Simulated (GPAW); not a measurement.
# Au (Cmcm) in GPAW: phonons with PBE

Aim: the phonons of Au with PBE.

Everything below comes from runs of GPAW 26.7.0. Logs are shortened: lines on timing, memory, paths and dates and some standing lists are left out, and cuts for length are marked. The log counts tension as positive stress, the text compression.

### 1 The structure

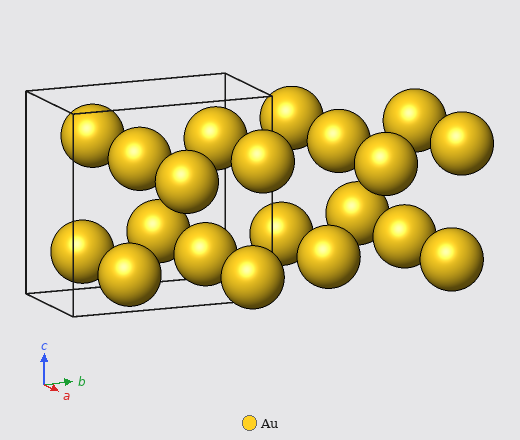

The structure, seen slightly off an axis (gold amber).

This isn't the form of Au at room conditions, which is fcc.

### 2 Phonons, PBE

The input, run.py:

```python
import json
import numpy as np
from ase import Atoms
from ase.constraints import FixSymmetry
from ase.io import read, write
from ase.optimize import BFGS
from phonopy import Phonopy
from phonopy.structure.atoms import PhonopyAtoms
from gpaw import GPAW, PW

atoms = read('POSCAR')

calc = GPAW(mode=PW(510),
            xc='PBE',
            kpts={'size': (8, 8, 4), 'gamma': True},
            occupations={'name': 'fermi-dirac', 'width': 0.05},
            nbands=23,
            convergence={'density': 1e-06, 'eigenstates': 1e-09},
            maxiter=150,
            txt='gpaw.txt')
atoms.calc = calc
atoms.set_constraint(FixSymmetry(atoms))
BFGS(atoms, trajectory='relax.traj', logfile='-').run(fmax=0.005, steps=40)
atoms.set_constraint()
energy = atoms.get_potential_energy()
forces = atoms.get_forces()
stress = atoms.get_stress()
calc.write('gs.gpw')
write('result.traj', atoms)
print('Cell:', atoms.cell.cellpar().round(4))
print(atoms.get_scaled_positions().round(5))

def force_constants(scale):
    unit = PhonopyAtoms(symbols=atoms.get_chemical_symbols(), cell=atoms.cell[:] * scale**(1 / 3),
                        scaled_positions=atoms.get_scaled_positions())
    ph = Phonopy(unit, supercell_matrix=np.diag([1, 1, 1]), primitive_matrix=np.eye(3), symprec=1e-4)
    ph.generate_displacements(distance=0.01)
    forces = []
    for i, sc in enumerate(ph.supercells_with_displacements):
        a = Atoms(sc.symbols, cell=sc.cell, scaled_positions=sc.scaled_positions, pbc=True)
        c = GPAW(mode=PW(510),
                 xc='PBE',
                 kpts={'size': (8, 8, 4), 'gamma': True},
                 occupations={'name': 'fermi-dirac', 'width': 0.05},
                 nbands=23,
                 convergence={'density': 1e-06, 'eigenstates': 1e-09},
                 maxiter=150,
                 txt=f'disp-{scale:.3f}-{i:02d}.txt')
        a.calc = c
        f = a.get_forces()
        forces.append(f - f.mean(axis=0))
        print(f'displacement {i}: drift', f.mean(axis=0).round(5), flush=True)
    ph.forces = forces
    ph.produce_force_constants()
    ph.symmetrize_force_constants()
    return ph

qpoints = [[0.0, 0.0, 0.0]]
results = {}
for scale in [1.0]:
    ph = force_constants(scale)
    ph.run_qpoints(qpoints)
    nu = ph.qpoints.frequencies * 33.35641  # THz to cm^-1
    results[f'{scale:.3f}'] = nu.tolist()
    for qp, f in zip(qpoints, nu):
        print(scale, np.round(qp, 4), f.round(2))
json.dump(results, open('phonons.json', 'w'))
```

The input, POSCAR:

```
Au
1.0
    1.4113099650     -2.5559330250      0.0000000000
    1.4113099650      2.5559330250      0.0000000000
    0.0000000000      0.0000000000      4.8931696100
Au
2
Direct
    0.3346720300      0.6653279700      0.2500000000
    0.6653279700      0.3346720300      0.7500000000
```

Potentials or basis: GPAW PAW data sets (gpaw-data 1.2.1), pw.

Command:

```bash
$ OMP_NUM_THREADS=1 python run.py
```

gpaw.txt:

```text
__  _  _
 | _ |_)|_||  |
 |__||  | ||/\| - 26.7.0

Input parameters:
  mode=PW(ecut=510.0),
  convergence={'density': 1e-06, 'eigenstates': 1e-09},
  kpts=MonkhorstPack(size=(8, 8, 4), gamma=True),
  maxiter=150,
  nbands=23,
  occupations=Occupations(name='fermi-dirac', width=0.05),
  xc=XC(name='PBE')

Diagonalizing LCAO Hamiltonian
Converting LCAO to pw mode

       Au

        Au

Atoms  # Å, Bohr magnetons
|   | symbol |        x |         y |        z |    initial magnetic moments |
|---|--------|----------|-----------|----------|-----------------------------|
| 0 |     Au | 1.411310 |  0.845134 | 1.223292 | ( 0.0000,  0.0000,  0.0000) |
| 1 |     Au | 1.411310 | -0.845134 | 3.669877 | ( 0.0000,  0.0000,  0.0000) |

Unit cell  # Å
| periodic |        x |         y |        z |  lengths |     angles |
|----------|----------|-----------|----------|----------|------------|
|      yes | 1.411310 | -2.555933 | 0.000000 | 2.919690 |  90.000000 |
|      yes | 1.411310 |  2.555933 | 0.000000 | 2.919690 |  90.000000 |
|      yes | 0.000000 |  0.000000 | 4.893170 | 4.893170 | 122.187660 |

Number of symmetries: 4
Symmetry operations  # r_c * U_cc + t_c -> r_c
|   | kind |            matrix            |
|---|------|------------------------------|
| 0 |  E   |  1, 0, 0,  0, 1, 0,  0, 0, 1 |
| 1 |  C2  |  0, 1, 0,  1, 0, 0,  0, 0,-1 |
| 2 |  σ   |  0,-1, 0, -1, 0, 0,  0, 0, 1 |
| 3 |  i   | -1, 0, 0,  0,-1, 0,  0, 0,-1 |

BZ-sampling:
  Number of BZ points: 256
  Number of IBZ points: 78

  Monkhorst-Pack size: [8, 8, 4]
  Monkhorst-Pack shift: [0.0625, 0.0625, 0.125]

K-points  # in reciprocal-cell coordinates
|     |                                coordinates |     weight |
|-----|--------------------------------------------|------------|
|   0 | (  0.00000000,   0.00000000,   0.00000000) | 0.00390625 |
|   1 | (  0.00000000,   0.00000000,   0.25000000) | 0.00781250 |
|   2 | (  0.00000000,   0.00000000,   0.50000000) | 0.00390625 |
|   3 | (  0.12500000,  -0.12500000,  -0.25000000) | 0.00781250 |
|   4 | (  0.12500000,  -0.12500000,   0.00000000) | 0.00781250 |
|   5 | (  0.12500000,  -0.12500000,   0.25000000) | 0.00781250 |
|   6 | (  0.12500000,  -0.12500000,   0.50000000) | 0.00781250 |
|   7 | (  0.12500000,   0.00000000,  -0.25000000) | 0.01562500 |
|   8 | (  0.12500000,   0.00000000,   0.00000000) | 0.01562500 |
|   9 | (  0.12500000,   0.00000000,   0.25000000) | 0.01562500 |
| ... |                                            |            |
|  77 | (  0.50000000,   0.50000000,   0.50000000) | 0.00390625 |

Plane wave coefficients: 938
Cutoff: 510.0 eV

Spin-components: 1 (collinear spins)
Bands:           23
Projectors:      12
Spin-degeneracy: 2
Datatype:        complex128

Parallelization:
  kpt:    1
  domain: 1
  band:   1

Density:
  Valence electrons: 22.0
  Components: 1
  Grid points: [16 16 27]
  Charge: 0.0  # |e|

Potential:
  Grid points: [16 16 27]

species:
  Au:
    name:    Gold
    Z:       79.0
    valence: 11
    core:    68
    charge:  0.0  # [|e|]
    compensation charges:
      type: gauss
      rc: 0.42  # [Å]
      lmax: 2
    cutoffs:
      filter: 2.33  # [Å]
      core: 2.81  # [Å]
    projectors
    | kind |    occ | energy [eV] | rcut [Å] |
    |------|--------|-------------|----------|
    |   6s |  1.000 |      -5.728 |    1.323 |
    |   6p |  0.000 |      -0.775 |    1.323 |
    |   5d | 10.000 |      -6.891 |    1.323 |
    |    s |        |      21.484 |    1.323 |
    |    p |        |      26.436 |    1.323 |
    |    d |        |      20.321 |    1.323 |

    Using partial waves for Au as LCAO basis

Reference energy: -1033196.542219  # eV

eigensolver:
  PPCG
  Converge bands: occupied
  niter=2

density mixing:
  MSR1-Mixer
  Pratt-step length: 0.05
  Maximum mixing coefficient: 0.75
  Old densities: 10
  SVD Regularization: 0.005
  Good broyden scale: 1.0
  Trust region scale: 1.0
  Backstep threshold: 4.0
  History deletion threshold: 6.0
  Fourier metric: weight=20.0, sigma=0.015

occupation numbers:
  Fermi-Dirac:
    width: 0.0500  # eV

poisson solver:
  ecut: 4080.0  # eV

xc functional:
  name: PBE with 2 nearest neighbor stencil

convergence criteria:
- Maximum integral of absolute [dens]ity change: 1e-06 electrons / valence electron
- Maximum integral of absolute [eigenst]ate change: 1e-09 eV^2 / valence electron
- Maximum [total energy] change in last 3 cyles: 0.0005 eV / valence electron
maximum number of iterations: 150

SCF iterations
|iter     | |      energy | eigst |  dens |
|---------|-|-------------|-------|-------|
|iter:   1| |   -6.821847 | -0.39 |       |
|iter:   2| |   -6.702841 | -2.71 | -1.09 |
|iter:   3| |   -6.262784 | -2.04 | -1.14 |
|iter:   4| |   -6.258369 | -4.41 | -2.07 |
|iter:   5| |   -6.256962c| -4.23 | -2.35 |
|iter:   6| |   -6.256966c| -5.97 | -3.70 |
|iter:   7| |   -6.256966c| -7.19 | -4.08 |
|iter:   8| |   -6.256966c| -8.85 | -4.78 |
|iter:   9| |   -6.256966c| -9.59c| -5.21 |
|iter:  10| |   -6.256966c|-10.21c| -5.98 |
|iter:  11| |   -6.256966c|-10.98c| -6.57c|

Converged in 11 steps
Energy contributions relative to reference atoms: (reference = -1033196.542219)

Energy contributions:
  Kinetic:         -14.264971
  Coulomb:          11.325490
  Zero:              0.288668
  External:          0.000000
  Xc:               -3.602659
  Entropy:          -0.006990
  Spinorbit:         0.000000
  ----------------------------
  Free energy:      -6.260461
  Extrapolated:     -6.256966

dipole moment: (-0.000016, -0.000000, -0.000027)  # |e|*Ang

Fermi level: 9.356
Eigenvalues  # (at kpt = [0.000, 0.000, 0.000])
| band index |      eig [eV] | occ [0-2] |
|------------|---------------|-----------|
|          0 |        -0.108 |     2.000 |
|        ... |               |           |
|          4 |         5.003 |     2.000 |
|          5 |         5.241 |     2.000 |
|          6 |         5.492 |     2.000 |
|          7 |         5.885 |     2.000 |
|          8 |         6.027 |     2.000 |
|          9 |         7.178 |     2.000 |
[... 8 lines left out ...]
|         18 |        30.729 |     0.000 |
|         19 |        31.059 |     0.000 |
|        ... |               |           |
|         22 |        32.507 |     0.000 |

No gap
No difference between direct/indirect transitions

Forces  # eV/Ang
|       x |        y |        z |
|---------|----------|----------|
| 0.00000 | -0.00534 |  0.00001 |  # Au   0
| 0.00000 |  0.00534 | -0.00001 |  # Au   1

       Au

        Au

Atoms  # Å, Bohr magnetons
|   | symbol |        x |         y |        z |    initial magnetic moments |
|---|--------|----------|-----------|----------|-----------------------------|
| 0 |     Au | 1.411310 |  0.845058 | 1.223292 | ( 0.0000,  0.0000,  0.0000) |
| 1 |     Au | 1.411310 | -0.845058 | 3.669877 | ( 0.0000,  0.0000,  0.0000) |

Unit cell  # Å
| periodic |        x |         y |        z |  lengths |     angles |
|----------|----------|-----------|----------|----------|------------|
|      yes | 1.411310 | -2.555933 | 0.000000 | 2.919690 |  90.000000 |
|      yes | 1.411310 |  2.555933 | 0.000000 | 2.919690 |  90.000000 |
|      yes | 0.000000 |  0.000000 | 4.893170 | 4.893170 | 122.187660 |

convergence criteria:
- Maximum integral of absolute [dens]ity change: 1e-06 electrons / valence electron
- Maximum integral of absolute [eigenst]ate change: 1e-09 eV^2 / valence electron
- Maximum [total energy] change in last 3 cyles: 0.0005 eV / valence electron
maximum number of iterations: 150

SCF iterations
|iter     | |      energy | eigst |  dens |
|---------|-|-------------|-------|-------|
|iter:   1| |   -6.256966c| -7.78 |       |
|iter:   2| |   -6.256966c| -9.27c| -5.55 |
|iter:   3| |   -6.256966c| -9.54c| -5.58 |
|iter:   4| |   -6.256966c|-10.07c| -6.40c|

Converged in 4 steps
Energy contributions relative to reference atoms: (reference = -1033196.542219)

Energy contributions:
  Kinetic:         -14.264785
  Coulomb:          11.325333
  Zero:              0.288658
  External:          0.000000
  Xc:               -3.602676
  Entropy:          -0.006992
  Spinorbit:         0.000000
  ----------------------------
  Free energy:      -6.260462
  Extrapolated:     -6.256966

dipole moment: (-0.000015, -0.000000, -0.000027)  # |e|*Ang

Fermi level: 9.356
Eigenvalues  # (at kpt = [0.000, 0.000, 0.000])
| band index |      eig [eV] | occ [0-2] |
|------------|---------------|-----------|
|          0 |        -0.108 |     2.000 |
|        ... |               |           |
|          4 |         5.003 |     2.000 |
|          5 |         5.241 |     2.000 |
|          6 |         5.492 |     2.000 |
|          7 |         5.885 |     2.000 |
|          8 |         6.027 |     2.000 |
|          9 |         7.178 |     2.000 |
[... 8 lines left out ...]
|         18 |        30.729 |     0.000 |
|         19 |        31.058 |     0.000 |
|        ... |               |           |
|         22 |        32.508 |     0.000 |

No gap
No difference between direct/indirect transitions

Forces  # eV/Ang
|       x |        y |        z |
|---------|----------|----------|
| 0.00000 | -0.00524 |  0.00001 |  # Au   0
| 0.00000 |  0.00524 | -0.00001 |  # Au   1

       Au

        Au

Atoms  # Å, Bohr magnetons
|   | symbol |        x |         y |        z |    initial magnetic moments |
|---|--------|----------|-----------|----------|-----------------------------|
| 0 |     Au | 1.411310 |  0.841285 | 1.223292 | ( 0.0000,  0.0000,  0.0000) |
| 1 |     Au | 1.411310 | -0.841285 | 3.669877 | ( 0.0000,  0.0000,  0.0000) |

Unit cell  # Å
| periodic |        x |         y |        z |  lengths |     angles |
|----------|----------|-----------|----------|----------|------------|
|      yes | 1.411310 | -2.555933 | 0.000000 | 2.919690 |  90.000000 |
|      yes | 1.411310 |  2.555933 | 0.000000 | 2.919690 |  90.000000 |
|      yes | 0.000000 |  0.000000 | 4.893170 | 4.893170 | 122.187660 |

convergence criteria:
- Maximum integral of absolute [dens]ity change: 1e-06 electrons / valence electron
- Maximum integral of absolute [eigenst]ate change: 1e-09 eV^2 / valence electron
- Maximum [total energy] change in last 3 cyles: 0.0005 eV / valence electron
maximum number of iterations: 150

SCF iterations
|iter     | |      energy | eigst |  dens |
|---------|-|-------------|-------|-------|
|iter:   1| |   -6.256946c| -4.39 |       |
|iter:   2| |   -6.256946c| -6.09 | -3.85 |
|iter:   3| |   -6.256946c| -7.07 | -3.88 |
|iter:   4| |   -6.256946c| -7.67 | -4.27 |
|iter:   5| |   -6.256946c| -9.59c| -5.22 |
|iter:   6| |   -6.256946c| -9.67c| -5.70 |
|iter:   7| |   -6.256946c|-10.39c| -6.41c|

Converged in 7 steps
Energy contributions relative to reference atoms: (reference = -1033196.542219)

Energy contributions:
  Kinetic:         -14.260358
  Coulomb:          11.321384
  Zero:              0.288603
  External:          0.000000
  Xc:               -3.603038
  Entropy:          -0.007077
  Spinorbit:         0.000000
  ----------------------------
  Free energy:      -6.260485
  Extrapolated:     -6.256946

dipole moment: (-0.000016, -0.000000, -0.000027)  # |e|*Ang

Fermi level: 9.355
Eigenvalues  # (at kpt = [0.000, 0.000, 0.000])
| band index |      eig [eV] | occ [0-2] |
|------------|---------------|-----------|
|          0 |        -0.108 |     2.000 |
|        ... |               |           |
|          4 |         5.011 |     2.000 |
|          5 |         5.243 |     2.000 |
|          6 |         5.490 |     2.000 |
|          7 |         5.874 |     2.000 |
|          8 |         6.038 |     2.000 |
|          9 |         7.190 |     2.000 |
[... 8 lines left out ...]
|         18 |        30.746 |     0.000 |
|         19 |        31.024 |     0.000 |
|        ... |               |           |
|         22 |        32.537 |     0.000 |

No gap
No difference between direct/indirect transitions

Forces  # eV/Ang
|       x |        y |        z |
|---------|----------|----------|
| 0.00000 | -0.00071 |  0.00001 |  # Au   0
| 0.00000 |  0.00071 | -0.00001 |  # Au   1

Stress tensor  # eV/Ang^3
|         x |         y |         z |
|-----------|-----------|-----------|
| -0.029016 |  0.000000 |  0.000000 |
|  0.000000 | -0.045211 |  0.000000 |
|  0.000000 |  0.000000 | -0.025444 |

# Writing to gs.gpw (mode='')
```

It took 8.4 min on 1 thread of Intel Xeon at 2.50GHz (Skylake/Cascade Lake), shared host; peak memory 0.34 GiB.

Results:

| Property | Result |
| --- | --- |
| Free energy | -6.2605 eV |
| Pressure after relaxing | 5.3 GPa |
| Band gap on the k mesh | none (metal or under the smearing width) |
| Highest phonon frequency at Γ | 142 cm⁻¹ |

Stress tensor (GPa, compression positive):
```
4.65 0.00 0.00
0.00 7.24 0.00
0.00 0.00 4.08
```

Final structure:
```xyz
2
Lattice="1.4113 -2.5559 0.0000 1.4113 2.5559 0.0000 0.0000 0.0000 4.8932" Properties=species:S:1:pos:R:3 pbc="T T T"
Au    1.4113    0.8413    1.2233
Au    1.4113   -0.8413    3.6699
```

Phonon frequencies in cm⁻¹ (negative: imaginary):
| q point | frequencies |
| --- | --- |
| (0.000, 0.000, 0.000) | 0 0 0 33 41 142 |

Caveat: the cell is more than 3 GPa from zero pressure, which shifts response properties; the cutoff is short for stress and forces, so pressures can be off by a GPa or more.
